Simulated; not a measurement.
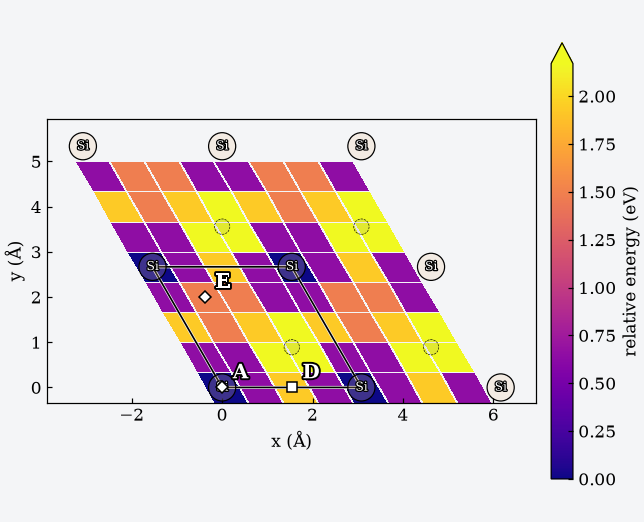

H on a SiC(111) slab cut from the F-43m phase (6 atoms of substrate and one adsorbate in a 1 × 1 cell). 
- One H atom a 1 × 1 cell is placed over a mesh of places on the rigid (1 1 1) surface, and only its height is relaxed.
- Places are given modulo a cell vector. The map is drawn in real space over the plane of the surface.
- The scan uses a 4 × 4 grid.
- Energies are in eV, from the lowest grid point.
- This mesh misses the points at thirds of the hexagonal cell. With one adsorbate in each 1 × 1 cell, its nearest image is 3.1 Å away, so neighbouring adsorbates interact.
- These are results of an electronic-structure code, DFT PBEsol, scalar-relativistic, plane waves, PAW, not measurements.

In the figure: one coloured cell a grid point, labelled circles for the atoms of the top layer and small ones for the second layer, the outline of one cell of the 2 × 2 shown, one colour for all values above the top of the scale, lettered points.

### Rank the lettered points by energy, lowest first.

A (0.00 eV), E (1.48 eV), D (1.93 eV).
